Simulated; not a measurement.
# Bi$_{4}$Te$_{3}$Se$_{3}$: what the electrons do

Space group Cm. The cell comes from a database of computed structures, not from a measurement.

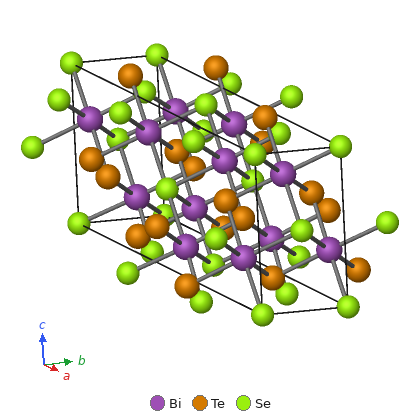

The conventional cell.

Input

```
crystal:
  lattice:
    - [0.0, 4.28471442, 0.0]
    - [-0.8735859836, 0.0, 7.3630367968]
    - [10.561589037, -2.14235721, 0.0]
  atoms:
    - { symbol: Bi, position: [0.090149, 0.70084842, 0.180298] }
    - { symbol: Bi, position: [0.59140165, 0.19141601, 0.1828033] }
    - { symbol: Bi, position: [0.41285727, 0.80370268, 0.82571454] }
    - { symbol: Bi, position: [0.9105973, 0.30425411, 0.8211946] }
    - { symbol: Te, position: [0.17502705, 0.39124453, 0.3500541] }
    - { symbol: Te, position: [0.82736249, 0.6114682, 0.65472498] }
    - { symbol: Te, position: [0.32689511, 0.10653635, 0.65379022] }
    - { symbol: Se, position: [0.00101824, 0.00071554, 0.00203648] }
    - { symbol: Se, position: [0.50219137, 0.50145523, 0.00438274] }
    - { symbol: Se, position: [0.66250153, 0.88835693, 0.32500306] }
basis:
  ecutwfc: 420
  fft_grid_basis: typed
kpoints:
  mp_grid: { grid: [6, 4, 6] }
hamiltonian:
  xc: pbe
scf:
  occupations: { method: gaussian, width: 0.05 }
output:
  forces: true
  stress: true
  eigenvalues: true
  bader: true
  write_density: true
  volumetric_format: npy
  elf: true
```

Launched as:

```sh
dft run input.yaml --threads 2 --pin off --max-ram 4096MiB --backend cpu --events-out ev --progress --plain --runs-dir out
```

The picture shows the conventional cell (a = 21.12 Å, b = 4.28 Å, c = 7.41 Å, α = 90.00°, β = 96.77°, γ = 90.00°).

Theory: DFT PBE, scalar-relativistic, plane waves, PAW.

Core electrons are frozen (PAW), so the maps are meaningful between the atoms, not at the nuclei.

### 1. Bonding charge

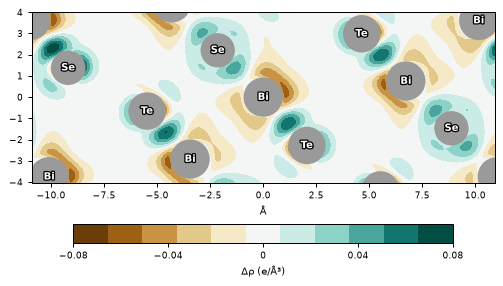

Bonding charge density, ρ(crystal) − Σ ρ(neutral atoms): a map on the (010) plane of the conventional cell, with grey discs over the atomic cores. Cores are masked to 0.9 Å (Bi), 0.9 Å (Te) and 0.8 Å (Se).

Describe the bonding charge.

Answer. Bi–Se (2.85 Å): Δρ is +0.06 e/Å³ at the midpoint.
Bi–Te (3.04 Å): Δρ is +0.06 e/Å³ at the midpoint.
Over the whole cell, outside the masked cores, the largest gain, 0.08 e/Å³, lies 1.2 Å from a selenium nucleus and 1.7 Å from a bismuth one, and the largest loss, 0.06 e/Å³, lies 1.0 Å from a bismuth nucleus.
The rearranged charge, half the integral of |Δρ|, is about 0.18 e an atom.
Bader charges: Bi +0.81 to +0.97, Te −0.40 and Se −0.83 to −0.65 e.

### 2. One group of states

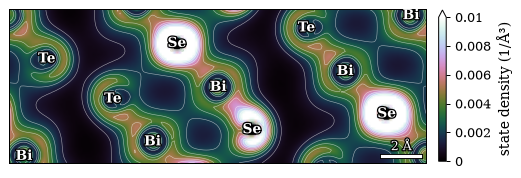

Density of the Kohn–Sham states from −4.9 to −3.2 eV about the valence-band maximum (the lower third of the upper valence band), scaled to one electron a cell: a map on the (010) plane of the conventional cell.

Describe these states.

Answer. Löwdin projections on the PAW files' atomic orbitals give Bi 6p (40 %), Se 4p (35 %) and Te 5p (20 %). In space (atomic cells sized by Bader volumes) the density divides as Se about 45 %, Bi about 30 % and Te about 25 %.

### 3. Moving an atom

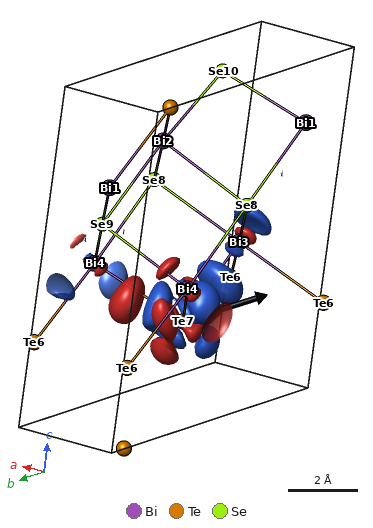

Te7 was moved by 0.10 Å roughly along [−1 −1 0] in the axes of the cell drawn (arrow, not to scale). Change of the density less the rigid motion of the neutral atom's own density: blue surfaces at +0.003 and red ones at −0.003 e/Å³, in the cell of the calculation (origin moved) seen at an oblique angle.

How do the electrons respond beyond following the atom?

Answer. About 0.07 e is rearranged in the cell. Outside the cores the largest gain lies at the edge of the masked core of Te, and the largest loss lies there too, on other sides.

How much does the computed force on the atom change?

Answer. The force on it changes by 0.42 eV/Å along the move, against it: a stiffness of about 4.2 eV/Å² for this sublattice shift.

### 4. Putting it together

Charge passes from Bi (Pauling electronegativity 2.02, the largest loss an atom) to Se (2.55, the largest gain), the direction that the scale predicts; the Bader charges fall short of whole formal charges, as they usually do.

Run times: 120 s (base cell), 70 s (state densities) and 2.2 min (moved atom), on 2 threads of Arm Neoverse V2, with other jobs on the host.
